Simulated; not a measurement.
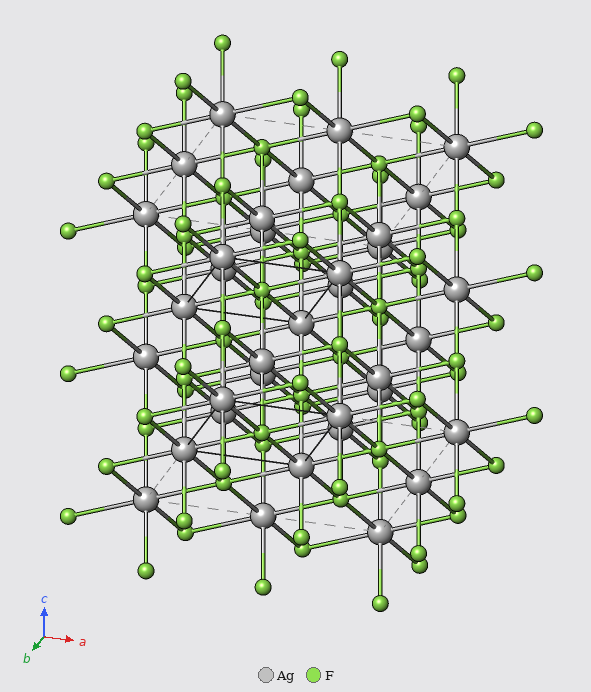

The crystal in a ball-and-stick representation, seen from a general direction. A block of 2×2×2 cells is shown, with one conventional unit cell in solid outline. Some neighbours outside the box are added.

What can be read from this drawing?

The structure is one of AgF. Space group I4/mmm (No. 139), lattice body-centred tetragonal. Cell content: 2 Ag, 2 F, that is 2 formula units. Neighbours within bonding distance: Ag 6 and F 6.

The starting point was a structure as deposited in the Crystallography Open Database. The cell was then strained or its atoms displaced on purpose. It was run through an electronic-structure code as a DFT input.

The r2SCAN single point behind this (2 atoms in its input) took 19 s on one thread (processor not recorded). The program was a development build.
